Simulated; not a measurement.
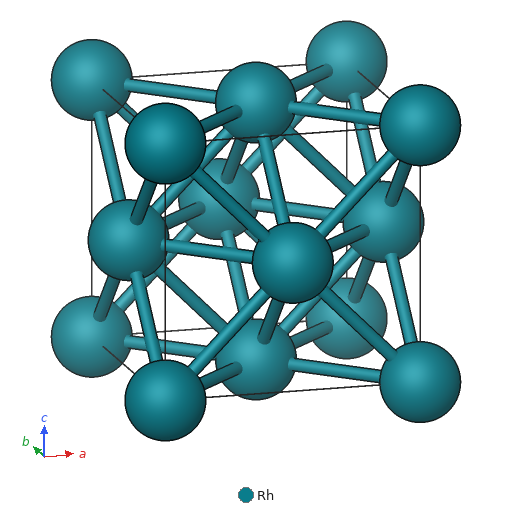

System: Rh, space group Fm-3m (No. 225). The picture shows the conventional cell.

Starting cell:
```cif
data_structure
_symmetry_space_group_name_H-M 'P 1'
_symmetry_Int_Tables_number 1
_cell_length_a 2.6892
_cell_length_b 2.6892
_cell_length_c 2.6892
_cell_angle_alpha 60.000
_cell_angle_beta 60.000
_cell_angle_gamma 60.000
_cell_volume 13.75
loop_
_atom_site_label
_atom_site_type_symbol
_atom_site_fract_x
_atom_site_fract_y
_atom_site_fract_z
_atom_site_occupancy
Rh1 Rh 0.00000 0.00000 0.00000 1
```

Computed with an electronic-structure code: periodic Kohn-Sham DFT of a crystal at fixed atoms, scaled to the stated factor times the given cell; pressure positive in compression, energy less spherical unpolarised free atoms. Level: PBE.

| setting | value |
| --- | --- |
| method | all-electron LAPW |
| relativity | scalar |
| k mesh | 16×16×16 |
| occupations | Fermi–Dirac |
| smearing width | 0.08 eV |
| basis error target | 1 (meV/atom) |
| nucleus | Gaussian |

V(given) is 13.75 Å³/atom.

Predict the energy less free atoms and pressure against V/V(given). The V/V(given) takes the values 0.94, 0.96, 0.99, 1.00, 1.01, 1.06.

A third-order Birch–Murnaghan fit gives V0 = 14.06 Å³/atom, B0 = 256 GPa and B′ = 5.2. The energy less free atoms is −7.1997 eV/atom at V/V(given) 0.94 and −7.2720 eV/atom at 1.06; the lowest computed point is at V/V(given) 1.01 (−7.2845 eV/atom), and no other minimum shows among the points. The pressure falls from 26.7 GPa at V/V(given) 0.94 to −8.4 GPa at 1.06, and changes sign near 1.02.

| V/V(given) | energy less free atoms (eV/atom) | pressure (GPa) |
| --- | --- | --- |
| 0.94 | −7.1997 | 26.7 |
| 0.96 | −7.2387 | 18.9 |
| 0.99 | −7.2742 | 8.9 |
| 1.00 | −7.2805 | 6.0 |
| 1.01 | −7.2845 | 3.2 |
| 1.06 | −7.2720 | −8.4 |

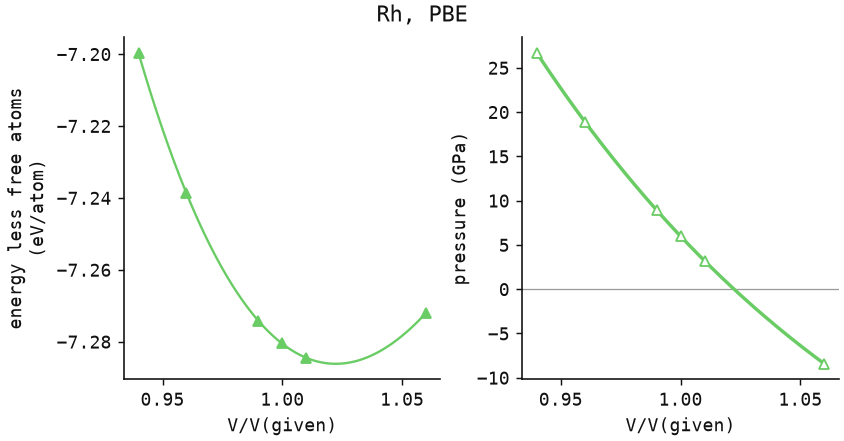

Time and hardware: 6 timed runs behind this took 8.8 to 12 s of wall time each (median 8.8 s), on one thread of Intel Xeon Platinum 8488C (Sapphire Rapids). Launch command: `dft run input.yaml --threads 1 --pin off --max-ram 3072MiB --backend cpu --events-out ev --progress --plain --runs-dir out`. The hosts were shared, and the program was a development build.
